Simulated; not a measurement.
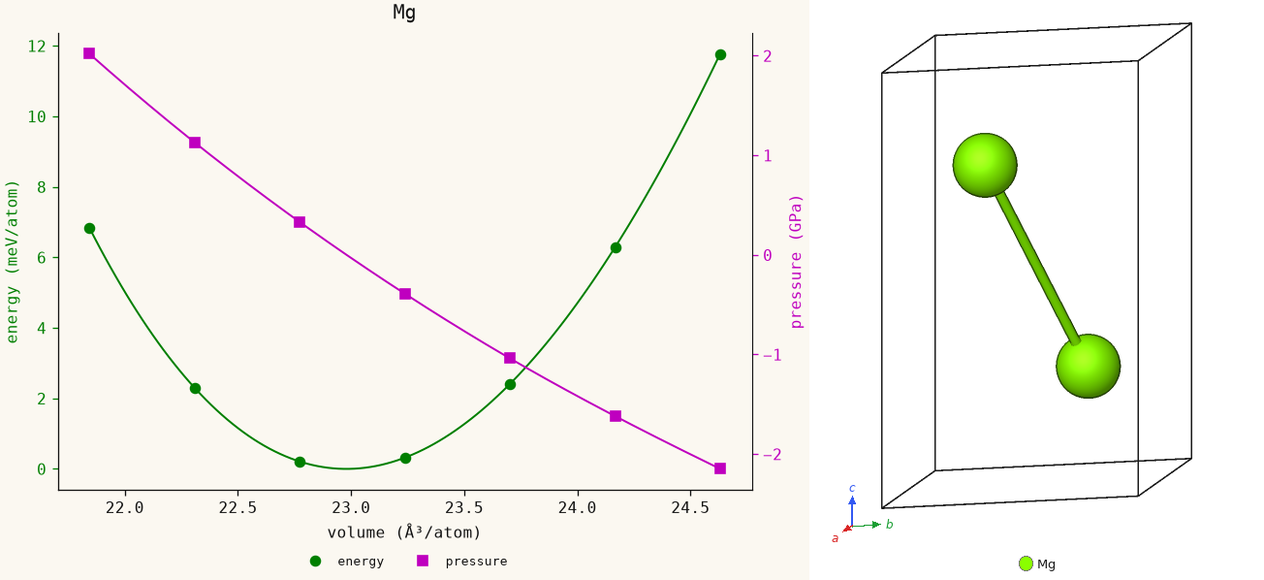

The plot gives the computed energy and pressure against volume for Mg, space group P6_3/mmc (No. 194). The conventional cell is drawn beside the plot.

Starting cell:
```
Mg
1.0
     3.20930    0.00000    0.00000
    -1.60465    2.77934    0.00000
     0.00000    0.00000    5.21030
Mg
2
Direct
  0.66667 0.33333 0.75000
  0.33333 0.66667 0.25000
```

Method: plane-wave DFT, no spin polarisation; energies at scaled volumes of the given cell, shape and fractions fixed, counted from the fit's minimum, third-order Birch-Murnaghan fit. Level: PBE.

- k mesh: 10×10×5
- occupations: Fermi–Dirac
- smearing width: 0.05 eV
- potentials: SPMS NC
- wave cutoff: 761.9 eV
- density cutoff: 3048 eV

How stiff is the solid, and where is its volume at rest?

Answer. A third-order Birch–Murnaghan fit gives V0 = 22.98 Å³/atom, B0 = 35.8 GPa and B′ = 4.2.

Read off the course of the pressure.

Answer. It falls from 2.02 GPa at volume 21.84 Å³/atom to −2.15 GPa at 24.63 Å³/atom, and changes sign near 22.99 Å³/atom.

Keep in mind: the atomic fractions, and in a volume scan the shape, are frozen while scaling, which makes layered, chain and framework solids too stiff.

The computed values:

```
volume (Å³/atom)  energy (meV/atom)  pressure (GPa)
           21.84               6.84            2.02
           22.31               2.30            1.13
           22.77               0.21            0.33
           23.24               0.32           -0.39
           23.70               2.41           -1.04
           24.17               6.28           -1.62
           24.63              11.77           -2.15
```

Run time: the PBE equation of state behind this (2 atoms in its input) took 9.5 s on 2 threads of Arm Neoverse V2. The host was shared, so the time is rough. The program was a development build.
